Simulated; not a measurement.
# Geometry relaxation, with input and output: BaSi2

The run: geometry relaxation of BaSi2 (3 atoms in the cell). Method and program: DFT, PBE, plane waves, PAW, no spin polarisation.

The structure derives from a Materials Project entry. Figures and captions count atoms from 1; the log counts them from 0 in places.

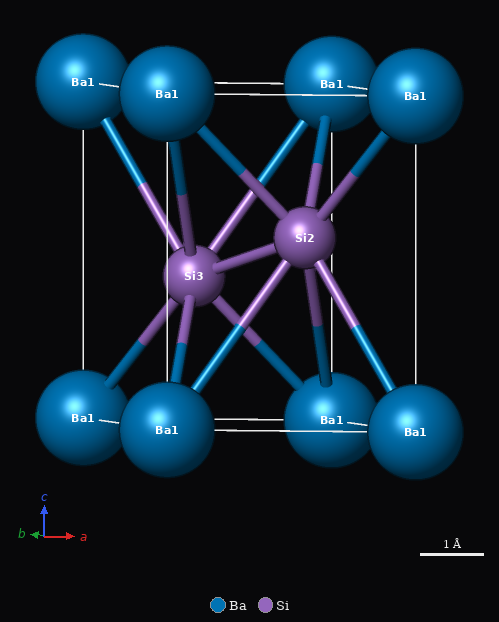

**Figure 1.** The structure as given in the input (ball-and-stick view of the cell of the calculation, seen at an oblique angle; atoms are numbered from 1 in the order of the input).

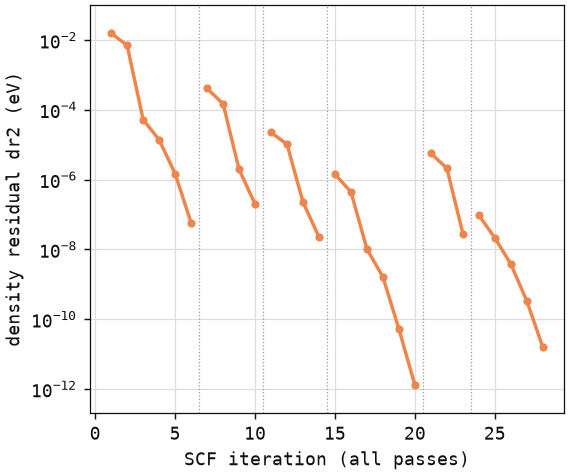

**Figure 2.** Convergence of the self-consistent field: density residual dr2 against the SCF iteration. The dotted lines part the SCF passes of the relaxation: geometry steps, rejected trials and re-solves on a re-selected basis. The 6 passes take 3 to 6 iterations each, 28 in all.

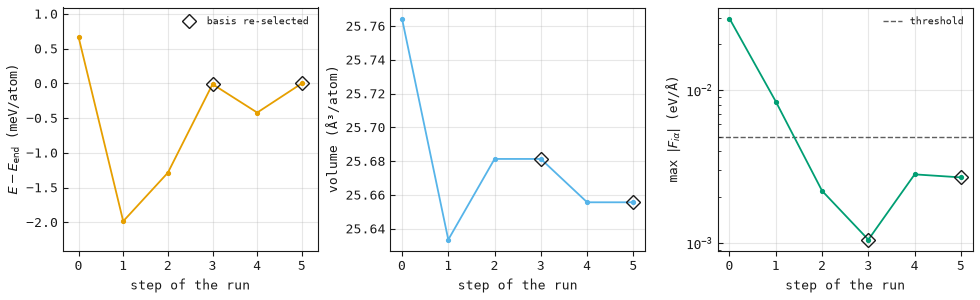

**Figure 3.** Progress of the relaxation, step by step (the first geometry is step 0 here and step 1 in the log).

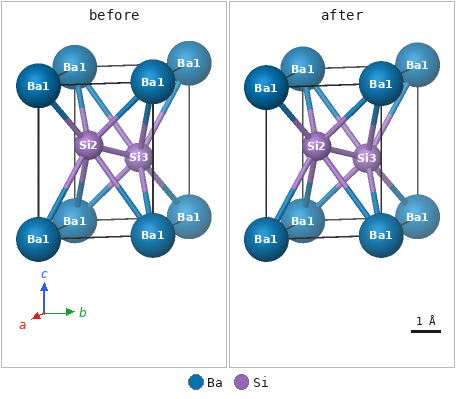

**Figure 4.** Before (left) and after (right) the relaxation, at one scale (ball-and-stick view of the cell of the calculation, seen slightly off an axis). The atoms keep their places relative to the cell (all moves are under 0.005 Å). The drawn cell changes as follows: a = b 4.062 → 4.076 Å (+0.3 %), c 5.409 → 5.349 Å (−1.1 %); the volume changes by −0.4 %. Among the contacts that change: Ba1–Si2 3.849 → 3.827 Å, Si2–Si3 2.446 → 2.452 Å. The space group stays P-3m1 (No. 164). Over 3 geometry steps the energy falls by 1.1 meV per atom. Largest force component: 0.03 eV/Å at the start, 0.0027 eV/Å at the end. Pressure: −0.12 GPa at the start and −0.02 GPa at the end. 1 further SCF at an unchanged geometry re-selected the plane-wave basis for the new cell. The energy change given includes the shifts at the re-selections in mid-walk, which come without any move. A last SCF at the same geometry on a re-selected plane-wave basis shifts the energy by +0.4 meV per atom. (Atoms are counted from 1 in the order of the input.)

These pictures come from the run below.

Input file:
```yaml
crystal:
  lattice:
    - [4.0620253061, 0.0, 0.0]
    - [-2.0310126531, 3.5178171059, 0.0]
    - [0.0, 0.0, 5.40910811]
  atoms:
    - { symbol: Ba, position: [0.0, 0.0, 0.0] }
    - { symbol: Si, position: [0.66666667, 0.33333333, 0.56423585] }
    - { symbol: Si, position: [0.33333333, 0.66666667, 0.43576415] }
basis:
  ecutwfc: 240.0
kpoints:
  mp_grid: { grid: [12, 12, 8] }
hamiltonian:
  xc: pbe
scf:
  occupations: { method: gaussian, width: 0.1 }
output:
  forces: true
  stress: true
  eigenvalues: true
  write_density: true
  write_potential: true
  elf: true
  volumetric_format: npy
relax:
  adjacent_minimum: "off"
  f_tol: 0.005
  max_steps: 80
  cell: { stress_tol: 0.05 }
```

Launched with:
```bash
dft run input.yaml --threads 1 --pin off --max-ram 2560MiB --backend cpu --events-out ev --progress --plain --runs-dir out
```

Output:
```
Warning: basis.ecutwfc = 240 eV is below the records' recommended 420 eV, and the density's cutoff is lower with it unless basis.ecutrho_ratio is high enough to keep the records' density cutoff: compare with a run at a higher cutoff
Engine: dft, aarch64-unknown-linux-gnu
Pseudopotentials: kind: paw
Pseudopotential: Ba, paw, valence charge 10, recommended cutoff 420 eV (normal), Ba.paw
Pseudopotential: Si, paw, valence charge 4, recommended cutoff 420 eV (normal), Si.paw
Functional definition: PBE
  parameter kappa = 0.804
  parameter beta = 0.06672455060314922
  exchange = pbe_x(kappa = kappa, mu = beta*pi^2/3)
  correlation = pbe_c(beta = beta)
Crystal: 3 atoms, lattice volume = 77.293 Å³
Basis set: ecut = 240 eV, 649 PW (Γ), exchange–correlation on 48×48×60 points (8 copies of the dense FFT grid, shifted against one another)
Bands: 13, of which v1, the nominal top of the filled ones, is band 9 counted from 1 (8 counted from 0)
Symmetry: 12 space group operations
Space group: P-3m1 (ITA 164), of the structure as read, at distance tolerance 4.3e-5 Å
k-points: 131 of 1152
Non-local potential: Ba, projectors of the file, l = 0: 3, l = 1: 2, l = 2: 2, l = 3: 2
Non-local potential: Si, projectors of the file, l = 0: 2, l = 1: 2, l = 2: 2
PAW form: soft (Blöchl's): semilocal exchange-correlation on the pseudo side does not see the compensation charge
PAW one-centre angular grid: Ba, 194 points (default); XC on 64 Gauss nodes
PAW one-centre angular grid: Si, 110 points (default); XC on 64 Gauss nodes
Initial density: superposition of atomic densities (neutral atoms: chi_scale 0, normalization atom), corrected by the library's trained network
Initial wavefunctions: pseudopotential atomic-orbital guess
Functional: x = pbe(κ = 0.804, μ = 0.2195149727645171), c = pbe(β = 0.06672455060314922)
SCF iter   1: F=—  HF=-7222.013188 eV  |F-HF|=—  |Δ(HF+E_count)|=         —  Δρ=4.23e-3  dr2=1.58e-2  ethr=1.77e-3  ⟨swp⟩=5.8  Hψ=10960  notcnv=0
preconditioner: auto → Kerker (q_TF=auto, 2.140 Å⁻¹)  [metal: Δε(μ)=0.025 eV  Ē_g=9.867 eV  σ=0.100 eV  W_gap=0.14  n_scr=20 (ndim 8)  ℏωp=16.9 eV  f_vac=0.000  D(μ)=0.86/eV (n_scr^D=2)]
SCF iter   2: F=—  HF=-7222.011909 eV  |F-HF|=—  |Δ(HF+E_count)|=   1.28e-3  Δρ=2.44e-3  dr2=7.02e-3  ethr=8.78e-5  ⟨swp⟩=1.0  Hψ=2751  notcnv=0
SCF iter   3: F=—  HF=-7222.011001 eV  |F-HF|=—  |Δ(HF+E_count)|=   9.09e-4  Δρ=3.47e-4  dr2=5.23e-5  ethr=3.90e-5  ⟨swp⟩=2.0  Hψ=2176  notcnv=0
SCF iter   4: F=—  HF=-7222.010793 eV  |F-HF|=—  |Δ(HF+E_count)|=   2.07e-4  Δρ=8.90e-5  dr2=1.39e-5  ethr=2.91e-7  ⟨swp⟩=2.5  Hψ=2795  notcnv=0
SCF iter   5: F=—  HF=-7222.010793 eV  |F-HF|=—  |Δ(HF+E_count)|=   4.84e-7  Δρ=2.31e-5  dr2=1.48e-6  ethr=7.70e-8  ⟨swp⟩=2.0  Hψ=2348  notcnv=0
SCF iter   6: F=-7222.010793 eV  HF=-7222.010793 eV  |F-HF|=7.14e-9  |Δ(HF+E_count)|=   1.16e-7  Δρ=6.03e-6  dr2=5.76e-8  ethr=5.56e-10  ⟨swp⟩=6.7  Hψ=11361  notcnv=0
SCF 1 converged in 6 iterations: F = -7222.010793 eV  dr2 = 5.76e-8
  greatest PAW one-centre occupation: 0.960 electrons in one spin orbital (limit 2), on the Ba atom at site 0 (counted from 0), in its partial waves of l = 0
relax step   1: F+E_penalty+E_count = -7222.01079256 eV  Δ(F+E_penalty+E_count) = +0.000e0 eV  max|allowed force component| = 2.953e-2 eV/Å  Δτ_max = 0.0000 Å  P = -0.117 GPa  Ω = 77.293 Å³  (6 SCF iters, dr2 threshold 1.00e-7 eV, accepted)
Crystal: 3 atoms, lattice volume = 76.900 Å³
Initial density: handed on by an earlier stage of this run
Initial wavefunctions: those handed on with the density
iter 1 solved again at ethr=2.09e-6 eV; its pass at ethr=3.10e-3 eV (dr2=3.76e-4 eV) is discarded
SCF iter   1: F=—  HF=-7222.019082 eV  |F-HF|=—  |Δ(HF+E_count)|=         —  Δρ=4.84e-4  dr2=4.10e-4  ethr=2.09e-6  ⟨swp⟩=1.8  Hψ=12210  notcnv=0
preconditioner: auto → Kerker (q_TF=auto, 2.142 Å⁻¹)  [metal: Δε(μ)=0.036 eV  Ē_g=9.881 eV  σ=0.100 eV  W_gap=0.20  n_scr=20 (ndim 8)  ℏωp=16.9 eV  f_vac=0.000  D(μ)=0.89/eV (n_scr^D=2)]
SCF iter   2: F=—  HF=-7222.019012 eV  |F-HF|=—  |Δ(HF+E_count)|=   7.02e-5  Δρ=2.92e-4  dr2=1.49e-4  ethr=2.09e-6  ⟨swp⟩=1.0  Hψ=1707  notcnv=0
SCF iter   3: F=—  HF=-7222.018752 eV  |F-HF|=—  |Δ(HF+E_count)|=   2.60e-4  Δρ=4.23e-5  dr2=1.97e-6  ethr=8.29e-7  ⟨swp⟩=2.0  Hψ=2231  notcnv=0
SCF iter   4: F=-7222.018752 eV  HF=-7222.018752 eV  |F-HF|=3.59e-8  |Δ(HF+E_count)|=   4.58e-8  Δρ=1.09e-5  dr2=1.99e-7  ethr=1.67e-9  ⟨swp⟩=9.8  Hψ=13578  notcnv=0
SCF 2 converged in 4 iterations: F = -7222.018752 eV  dr2 = 1.99e-7
  greatest PAW one-centre occupation: 0.959 electrons in one spin orbital (limit 2), on the Ba atom at site 0 (counted from 0), in its partial waves of l = 0
relax step   2: F+E_penalty+E_count = -7222.01875174 eV  Δ(F+E_penalty+E_count) = -7.959e-3 eV  max|allowed force component| = 8.470e-3 eV/Å  Δτ_max = 0.0022 Å  P = +0.098 GPa  Ω = 76.900 Å³  energy of the carried Pulay correction = +5.897e-3 eV  (4 SCF iters, dr2 threshold 3.00e-7 eV, accepted)
Crystal: 3 atoms, lattice volume = 77.044 Å³
iter 1 solved again at ethr=1.16e-7 eV; its pass at ethr=3.10e-3 eV (dr2=2.08e-5 eV) is discarded
SCF iter   1: F=—  HF=-7222.016866 eV  |F-HF|=—  |Δ(HF+E_count)|=         —  Δρ=1.35e-4  dr2=2.25e-5  ethr=1.16e-7  ⟨swp⟩=2.1  Hψ=11979  notcnv=0
preconditioner: auto → Kerker (q_TF=auto, 2.141 Å⁻¹)  [metal: Δε(μ)=0.014 eV  Ē_g=9.881 eV  σ=0.100 eV  W_gap=0.08  n_scr=20 (ndim 8)  ℏωp=16.9 eV  f_vac=0.000  D(μ)=0.91/eV (n_scr^D=2)]
SCF iter   2: F=—  HF=-7222.016658 eV  |F-HF|=—  |Δ(HF+E_count)|=   2.08e-4  Δρ=8.61e-5  dr2=1.03e-5  ethr=1.16e-7  ⟨swp⟩=1.0  Hψ=1703  notcnv=0
SCF iter   3: F=—  HF=-7222.016656 eV  |F-HF|=—  |Δ(HF+E_count)|=   1.84e-6  Δρ=1.26e-5  dr2=2.26e-7  ethr=5.70e-8  ⟨swp⟩=2.3  Hψ=2776  notcnv=0
SCF iter   4: F=-7222.016656 eV  HF=-7222.016656 eV  |F-HF|=1.98e-9  |Δ(HF+E_count)|=   3.56e-8  Δρ=4.67e-6  dr2=2.26e-8  ethr=2.39e-10  ⟨swp⟩=7.3  Hψ=9433  notcnv=0
SCF 3 converged in 4 iterations: F = -7222.016656 eV  dr2 = 2.26e-8
relax step   3: F+E_penalty+E_count = -7222.01665573 eV  Δ(F+E_penalty+E_count) = +2.096e-3 eV  max|allowed force component| = 2.207e-3 eV/Å  Δτ_max = 0.0022 Å  P = -0.037 GPa  Ω = 77.044 Å³  energy of the carried Pulay correction = +3.740e-3 eV  (4 SCF iters, dr2 threshold 4.30e-8 eV, accepted)
Initial wavefunctions: pseudopotential atomic-orbital guess (no wavefunctions were taken with the density)
iter 1 solved again at ethr=2.00e-7 eV; its pass at ethr=3.10e-3 eV (dr2=3.61e-5 eV) is discarded
SCF iter   1: F=—  HF=-7222.013032 eV  |F-HF|=—  |Δ(HF+E_count)|=         —  Δρ=9.60e-5  dr2=1.42e-6  ethr=2.00e-7  ⟨swp⟩=3.1  Hψ=15941  notcnv=0
SCF iter   2: F=—  HF=-7222.012831 eV  |F-HF|=—  |Δ(HF+E_count)|=   2.01e-4  Δρ=5.23e-5  dr2=4.43e-7  ethr=7.89e-9  ⟨swp⟩=2.1  Hψ=2420  notcnv=0
SCF iter   3: F=—  HF=-7222.012832 eV  |F-HF|=—  |Δ(HF+E_count)|=   1.43e-6  Δρ=3.82e-6  dr2=1.02e-8  ethr=2.46e-9  ⟨swp⟩=2.0  Hψ=2673  notcnv=0
SCF iter   4: F=—  HF=-7222.012832 eV  |F-HF|=—  |Δ(HF+E_count)|=   4.11e-9  Δρ=1.22e-6  dr2=1.61e-9  ethr=5.67e-11  ⟨swp⟩=2.4  Hψ=2415  notcnv=0
SCF iter   5: F=—  HF=-7222.012832 eV  |F-HF|=—  |Δ(HF+E_count)|=  2.38e-10  Δρ=2.22e-7  dr2=5.19e-11  ethr=8.97e-12  ⟨swp⟩=2.1  Hψ=2214  notcnv=0
SCF iter   6: F=-7222.012832 eV  HF=-7222.012832 eV  |F-HF|=3.64e-12  |Δ(HF+E_count)|=  3.00e-11  Δρ=3.95e-8  dr2=1.28e-12  ethr=1.00e-12  ⟨swp⟩=5.0  Hψ=6683  notcnv=0
SCF 4 converged in 6 iterations: F = -7222.012832 eV  dr2 = 1.28e-12
relax step   4: F+E_penalty+E_count = -7222.01283205 eV  Δ(F+E_penalty+E_count) = +3.824e-3 eV  max|allowed force component| = 1.058e-3 eV/Å  Δτ_max = 0.0000 Å  P = -0.060 GPa  Ω = 77.044 Å³  stress off target by 1.15e-1 GPa  SCF on the basis re-selected at this cell (its energy is not comparable with the rows above)  (6 SCF iters)
basis re-selected at this cell: Δ(F+E_penalty+E_count) = +3.824e-3 eV, ΔP = -0.023 GPa vs the last step (what re-selecting the basis moved, of the pressure what is left beyond the Pulay correction that the steps carried, after the strain that the cell walked since its last selection, with what the two solves' SCF thresholds leave and, on support functions, any second-order correction that the steps lacked; it is no measure of the basis error at this ecutwfc). This SCF's stress stands 1.15e-1 GPa from its target on what of the cell is left free (relax.cell.stress_tol is 5.00e-2 GPa) and its largest allowed force component is 1.06e-3 eV/Å (relax.f_tol is 5.00e-3 eV/Å): not within both, so this SCF does not close the relaxation
Crystal: 3 atoms, lattice volume = 76.967 Å³
Basis set: ecut = 240 eV, 637 PW (Γ), exchange–correlation on 48×48×60 points (8 copies of the dense FFT grid, shifted against one another)
iter 1 solved again at ethr=2.97e-8 eV; its pass at ethr=3.10e-3 eV (dr2=5.35e-6 eV) is discarded
SCF iter   1: F=—  HF=-7222.014264 eV  |F-HF|=—  |Δ(HF+E_count)|=         —  Δρ=5.37e-5  dr2=5.67e-6  ethr=2.97e-8  ⟨swp⟩=2.0  Hψ=11977  notcnv=0
preconditioner: auto → Kerker (q_TF=auto, 2.142 Å⁻¹)  [metal: Δε(μ)=0.019 eV  Ē_g=9.882 eV  σ=0.100 eV  W_gap=0.11  n_scr=20 (ndim 8)  ℏωp=16.9 eV  f_vac=0.000  D(μ)=0.90/eV (n_scr^D=2)]
SCF iter   2: F=—  HF=-7222.014059 eV  |F-HF|=—  |Δ(HF+E_count)|=   2.04e-4  Δρ=3.25e-5  dr2=2.11e-6  ethr=2.97e-8  ⟨swp⟩=2.0  Hψ=2314  notcnv=0
SCF iter   3: F=-7222.014059 eV  HF=-7222.014059 eV  |F-HF|=3.66e-9  |Δ(HF+E_count)|=   5.35e-7  Δρ=5.22e-6  dr2=2.85e-8  ethr=1.83e-10  ⟨swp⟩=6.2  Hψ=10193  notcnv=0
SCF 5 converged in 3 iterations: F = -7222.014059 eV  dr2 = 2.85e-8
relax step   5: F+E_penalty+E_count = -7222.01405867 eV  Δ(F+E_penalty+E_count) = -1.227e-3 eV  max|allowed force component| = 2.828e-3 eV/Å  Δτ_max = 0.0001 Å  P = -0.014 GPa  Ω = 76.967 Å³  energy of the carried Pulay correction = +1.193e-3 eV  (3 SCF iters, dr2 threshold 3.30e-8 eV, accepted)
iter 1 solved again at ethr=2.13e-7 eV; its pass at ethr=3.10e-3 eV (dr2=3.83e-5 eV) is discarded
SCF iter   1: F=—  HF=-7222.012999 eV  |F-HF|=—  |Δ(HF+E_count)|=         —  Δρ=1.82e-5  dr2=9.56e-8  ethr=2.13e-7  ⟨swp⟩=3.2  Hψ=15923  notcnv=0
SCF iter   2: F=—  HF=-7222.012796 eV  |F-HF|=—  |Δ(HF+E_count)|=   2.02e-4  Δρ=9.19e-6  dr2=2.14e-8  ethr=5.31e-10  ⟨swp⟩=2.1  Hψ=2729  notcnv=0
SCF iter   3: F=—  HF=-7222.012796 eV  |F-HF|=—  |Δ(HF+E_count)|=   2.61e-8  Δρ=2.84e-6  dr2=3.81e-9  ethr=1.19e-10  ⟨swp⟩=2.0  Hψ=2656  notcnv=0
SCF iter   4: F=—  HF=-7222.012796 eV  |F-HF|=—  |Δ(HF+E_count)|=   2.41e-9  Δρ=5.77e-7  dr2=3.32e-10  ethr=2.12e-11  ⟨swp⟩=2.6  Hψ=2493  notcnv=0
SCF iter   5: F=-7222.012796 eV  HF=-7222.012796 eV  |F-HF|=4.55e-12  |Δ(HF+E_count)|=  3.27e-11  Δρ=1.28e-7  dr2=1.58e-11  ethr=1.00e-12  ⟨swp⟩=3.9  Hψ=8332  notcnv=0
SCF 6 converged in 5 iterations: F = -7222.012796 eV  dr2 = 1.58e-11
relax step   6: F+E_penalty+E_count = -7222.01279625 eV  Δ(F+E_penalty+E_count) = +1.262e-3 eV  max|allowed force component| = 2.702e-3 eV/Å  Δτ_max = 0.0000 Å  P = -0.017 GPa  Ω = 76.967 Å³  stress off target by 2.63e-2 GPa  SCF on the basis re-selected at this cell (its energy is not comparable with the rows above)  (5 SCF iters)
basis re-selected at this cell: Δ(F+E_penalty+E_count) = +1.262e-3 eV, ΔP = -0.003 GPa vs the last step (what re-selecting the basis moved, of the pressure what is left beyond the Pulay correction that the steps carried, after the strain that the cell walked since its last selection, with what the two solves' SCF thresholds leave and, on support functions, any second-order correction that the steps lacked; it is no measure of the basis error at this ecutwfc). This SCF's stress stands 2.63e-2 GPa from its target on what of the cell is left free (relax.cell.stress_tol is 5.00e-2 GPa) and its largest allowed force component is 2.70e-3 eV/Å (relax.f_tol is 5.00e-3 eV/Å): within both
SCF converged after 5 iterations
Free energy (F): -7222.012796 eV
Harris-Foulkes:  -7222.012796 eV  (|F-HF|=4.55e-12)
Internal energy: -7222.008279 eV  (E = F + TS)
E sigma→0 (E₀):  -7222.010538 eV
Entropy (-TS):   -0.004517 eV (-1.506 meV/atom)
Fermi energy:    8.702225 eV
--- Per-component energies (eV) ---
  E_band       = -22.003940
  E_kinetic    = 248.375051
  E_local      = -292.788085  (includes V_loc(G=0)·N_el)
  E_nonlocal   = 109.046764
  E_hartree    = 91.867728
  E_xc         = -278.804572
  E_vxc        = -229.700628  (∫ρ·V_xc dr)
  E_paw        = -6251.312546  (= ΣΔE_a)
  E_vpaw       = -40.672591  (= ΣTr[D̂ρ^β])
  E_aug_tail   = 0.000112  (compensation charges beyond the density's cutoff)
  E_ewald      = -848.392731
  E_smearing   = -0.004517  (= −TS)
  E_closure    = 0.000000  (closes the sum)
  Σ components = -7222.012796   (vs F -7222.012796, Δ=0.00e0)
--- Forces (eV/Å), atoms counted from 1 ---
  atom   1  Ba    -0.00000000    -0.00000000     0.00000000
  atom   2  Si     0.00000000     0.00000000    -0.00270217
  atom   3  Si    -0.00000000    -0.00000000     0.00270217
  max |Σ_I F_I| component: 1.39e-17 eV/Å
--- Stress (GPa, compression-positive) ---
       -0.012312      -0.000000       0.000000
        0.000000      -0.012312       0.000000
        0.000000       0.000000      -0.026288
  P = ⅓ Tr σ = -0.0170 GPa (-0.170 kbar)
--- Band table (eV; the first three rows and the last of 131) ---
  k-point 0: bands = ["-19.1168", "-4.6142", "-3.9943", "-3.9943", "-2.2053", "5.7164", "6.9153", "6.9153", "7.5835", "8.8825", "10.6876", "10.6876", "12.0749"]
  k-point 1: bands = ["-19.1218", "-4.6918", "-3.9953", "-3.9953", "-2.0614", "5.3796", "6.9397", "6.9397", "7.9025", "8.9187", "10.4395", "10.4395", "11.8832"]
  k-point 2: bands = ["-19.1201", "-4.8505", "-3.9929", "-3.9929", "-1.7252", "4.7586", "7.0075", "7.0075", "8.4829", "9.0678", "10.0234", "10.0234", "11.4645"]
  k-point 130: bands = ["-19.0192", "-4.6318", "-4.6318", "-4.4541", "0.5793", "0.5793", "4.6891", "7.2922", "7.2922", "10.5695", "11.7939", "11.7939", "12.7167"]
--- Relaxed structure (4 steps of the walk, 4 accepted, 2 SCFs on fresh bases) ---
  F+E_penalty+E_count = -7222.01279625 eV   max|allowed force component| = 2.702e-3 eV/Å   (the final SCF, on the basis selected at the relaxed cell)
  cell:  # Å, volume = 76.9668 Å³
    - [4.076140034127813, 2.8967607509991143e-11, -1.1474023925299354e-18]
    - [-2.038070017088993, 3.5300408189229704, 3.288484405308185e-18]
    - [-1.5279135700276008e-18, 4.174337502727232e-18, 5.349025871913526]
  atoms:
    - { symbol: Ba, position: [-7.48281349004389e-35, -8.254952309465309e-35, -2.5890179631242563e-20] }
    - { symbol: Si, position: [0.6666666666666664, 0.3333333333333333, 0.5642426863649148] }
    - { symbol: Si, position: [0.3333333333333332, 0.6666666666666666, 0.4357573136350851] }
```

Trajectory as extended XYZ (Å, eV, eV/Å), 6 frames, from step=1 to step=6:
```
3
Lattice="4.0620 0.0000 0.0000 -2.0310 3.5178 0.0000 0.0000 0.0000 5.4091" Properties=species:S:1:pos:R:3:forces:R:3 step=1 energy=-7222.01079 pressure_GPa=-0.12
Ba    0.0000    0.0000    0.0000    0.0000   0.0000   0.0000
Si    2.0310    1.1726    3.0520    0.0000   0.0000   0.0295
Si    0.0000    2.3452    2.3571    0.0000   0.0000  -0.0295
3
Lattice="4.0709 0.0000 0.0000 -2.0355 3.5255 0.0000 0.0000 0.0000 5.3580" Properties=species:S:1:pos:R:3:forces:R:3 step=2 energy=-7222.01875 pressure_GPa=0.10
Ba    0.0000    0.0000    0.0000    0.0000   0.0000   0.0000
Si    2.0355    1.1752    3.0254    0.0000   0.0000  -0.0085
Si    0.0000    2.3504    2.3327    0.0000   0.0000   0.0085
3
Lattice="4.0757 0.0000 0.0000 -2.0379 3.5297 0.0000 0.0000 0.0000 5.3554" Properties=species:S:1:pos:R:3:forces:R:3 step=3 energy=-7222.01666 pressure_GPa=-0.04
Ba    0.0000    0.0000    0.0000    0.0000   0.0000   0.0000
Si    2.0379    1.1766    3.0217    0.0000   0.0000   0.0022
Si    0.0000    2.3531    2.3337    0.0000   0.0000  -0.0022
3
Lattice="4.0757 0.0000 0.0000 -2.0379 3.5297 0.0000 0.0000 0.0000 5.3554" Properties=species:S:1:pos:R:3:forces:R:3 step=4 energy=-7222.01283 pressure_GPa=-0.06
Ba    0.0000    0.0000    0.0000    0.0000   0.0000   0.0000
Si    2.0379    1.1766    3.0217    0.0000   0.0000   0.0011
Si    0.0000    2.3531    2.3337    0.0000   0.0000  -0.0011
3
Lattice="4.0761 0.0000 0.0000 -2.0381 3.5300 0.0000 0.0000 0.0000 5.3490" Properties=species:S:1:pos:R:3:forces:R:3 step=5 energy=-7222.01406 pressure_GPa=-0.01
Ba    0.0000    0.0000    0.0000    0.0000   0.0000   0.0000
Si    2.0381    1.1767    3.0181    0.0000   0.0000  -0.0028
Si    0.0000    2.3534    2.3309    0.0000   0.0000   0.0028
3
Lattice="4.0761 0.0000 0.0000 -2.0381 3.5300 0.0000 0.0000 0.0000 5.3490" Properties=species:S:1:pos:R:3:forces:R:3 step=6 energy=-7222.01280 pressure_GPa=-0.02
Ba    0.0000    0.0000    0.0000    0.0000   0.0000   0.0000
Si    2.0381    1.1767    3.0181    0.0000   0.0000  -0.0027
Si    0.0000    2.3534    2.3309    0.0000   0.0000   0.0027
```

Key numbers:

- outcome: converged
- space group (tolerance 0.01 Å): P-3m1 (164)
- electrons treated: 18
- free energy: −7222.0128 eV
- Fermi energy: 8.702 eV
- gap on the k-point mesh: none (metallic)
- pressure: −0.02 GPa
- final volume: 76.97 Å³
- largest force (length of the vector) at the end: 0.003 eV/Å
- final cell: a = 4.076 Å, b = 4.076 Å, c = 5.349 Å, α = 90.00°, β = 90.00°, γ = 120.00°
- hardware: 1 thread of Arm Neoverse V1, 24 GiB of memory available, shared host
- wall time: 26 s
- peak memory: 0.36 GiB

These settings are looser than, or depart from, a standard set-up, so the numbers are not reference values for this system. Warnings of the run: the cutoff is below the recommended one.
